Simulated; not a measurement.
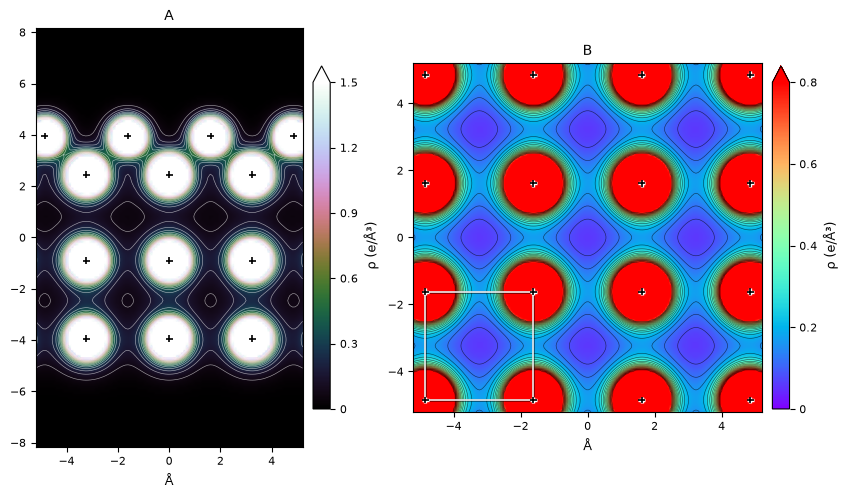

The valence electron density of 2 systems, each on a plane through atoms (crosses mark nuclei in the plane).

All numbers below come from DFT PBEsol, scalar-relativistic, plane waves, PAW.

System 1: Sn₅F (slab), the (010) plane of the calculation cell, a cut from vacuum to vacuum. Relaxed with some atoms held in place (force components of up to 0.5 eV/Å remain on those); computed without spin polarisation.

System 2: Sn, the (001) plane of the conventional cell. Space group I4/mmm.

```
CELL_PARAMETERS angstrom
3.23465 0.00000 0.00000
0.00000 3.23465 0.00000
0.00000 0.00000 5.06776
ATOMIC_POSITIONS crystal
Sn 0.00000 0.00000 0.00000
Sn 0.50000 0.50000 0.50000
```

Q: Which map belongs to which system?

A: Panel A is system 1, Sn₅F: the plane holds Sn and F. Sn–F (2.21 Å): ρ at the midpoint is about 0.45 e/Å³. Panel B is system 2, Sn: the plane holds Sn. Sn–Sn (3.23 Å): ρ is about 0.17 e/Å³ halfway.

Wall-clock times: PBEsol cell relaxation, 20 s on one thread of Intel Xeon Platinum 8259CL (Skylake/Cascade Lake); PBEsol relaxation (6 atoms), 61 s on 2 threads of Intel Xeon 6975P-C (Granite Rapids). Each time covers all that its run computed. The hosts were shared, and the program was a development build.
